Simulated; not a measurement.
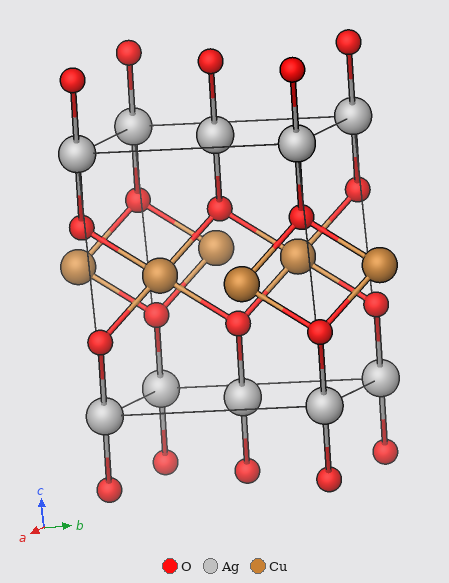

Shown here is a ball-and-stick view of the crystal, taken slightly off an axis. Atoms at the boundary of the cell (the run's own, in a reduced setting) (the box) are drawn once for each face, edge or corner they touch. Bonds that leave the box are completed with the atoms at their other ends.

```yaml
crystal:
  lattice:
    - [3.07596, 1.42204, 0.00000]
    - [3.07596, -4.26612, 0.00000]
    - [1.83631, 0.00000, -5.65594]
  atoms:
    - { symbol: O, position: [0.21855, 0.07285, 0.30100] }
    - { symbol: O, position: [0.71855, 0.57285, 0.30100] }
    - { symbol: O, position: [0.28145, 0.42715, 0.69900] }
    - { symbol: O, position: [0.78145, 0.92715, 0.69900] }
    - { symbol: Ag, position: [0.00000, 0.00000, 0.00000] }
    - { symbol: Ag, position: [0.50000, 0.50000, 0.00000] }
    - { symbol: Cu, position: [0.75000, 0.25000, 0.50000] }
    - { symbol: Cu, position: [0.25000, 0.75000, 0.50000] }
```

Level of theory and settings: unnamed code, DFT, PAW plane waves, PBE+U, E_cut = 420 eV, k-points about 0.37 Å⁻¹ apart, Fermi-Dirac smearing of 0.1 eV, U_eff = 1.17 eV on Cu d, collinear spins.

What charge does Bader's analysis assign to each element?

Cu +1.16 e; Ag +0.66 e; O -0.91 e.

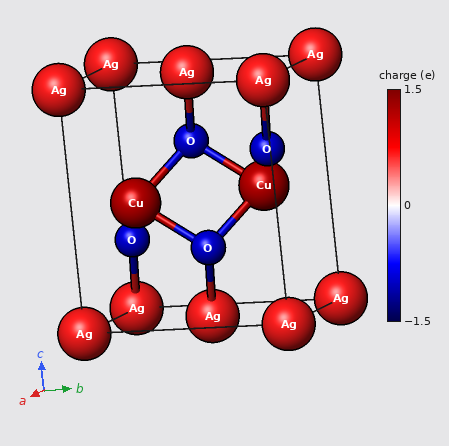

The atoms coloured by those charges.

Note that this is a structure as deposited in the Crystallography Open Database, scaled to 103.8 % of the listed volume, and that it hasn't been relaxed. It went into a calculation with the program.

Time and hardware: the run behind this (8 atoms in its input) needed 81 s of wall time on one thread (processor not recorded). The program was a development build.
